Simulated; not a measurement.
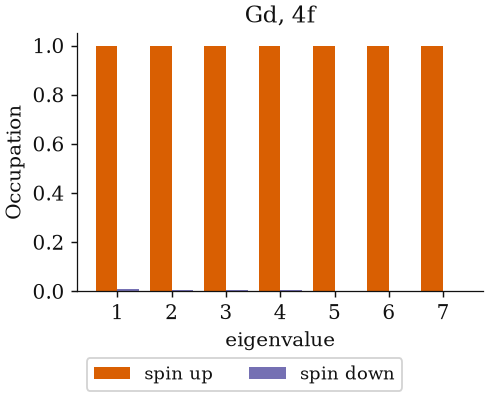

Eigenvalues of the local occupation matrix of the f shell (Löwdin-orthogonalised atomic projectors).

System: SrGdTlCuO5, space group P4mm, 9 atoms in the cell.

```yaml
crystal:
  lattice:
    - [3.78677, 0.00000, 0.00000]
    - [0.00000, 3.78677, 0.00000]
    - [0.00000, 0.00000, 8.88267]
  atoms:
    - { symbol: Cu, position: [0.00000, 0.00000, 0.99035] }
    - { symbol: Gd, position: [0.50000, 0.50000, 0.19678] }
    - { symbol: O, position: [0.00000, 0.00000, 0.72810] }
    - { symbol: O, position: [0.00000, 0.00000, 0.26364] }
    - { symbol: O, position: [0.00000, 0.50000, 0.01045] }
    - { symbol: O, position: [0.50000, 0.00000, 0.01045] }
    - { symbol: O, position: [0.50000, 0.50000, 0.47905] }
    - { symbol: Sr, position: [0.50000, 0.50000, 0.78459] }
    - { symbol: Tl, position: [0.00000, 0.00000, 0.49659] }
```

DFT PBE+U, scalar-relativistic, plane waves, PAW, Ueff = 6 eV on Gd f; Ueff = 4 eV on Cu d, spin-polarised, 6×6×2 k mesh, Gaussian smearing of 0.1 eV.

Q: What configuration do these occupations show?

A: Counting eigenvalues over 0.6 as filled, Gd has 7 filled f states (f⁷), 7 up and 0 down; the eigenvalues sum to 7.0.

The run may have settled in a state above the lowest, so this need not be the ground state. The atoms aren't at rest in this cell (largest force 0.7 eV/Å), so the relaxed material can differ. The k mesh is coarse for this system. Spin-orbit coupling is left out, which matters for Tl and Gd. Open shells can settle in several states, and this one need not be the lowest.

Time and hardware: the PBE+U single point behind this (9 atoms in its input) took 13 s on 8 threads of Arm Neoverse V1, with a peak memory of 0.94 GiB. Launch command: `dft run input.yaml --threads 8 --pin off --max-ram 14336MiB --backend cpu --events-out ev --progress --plain --runs-dir out`. The host was shared, so the time is rough. The program was a development build.
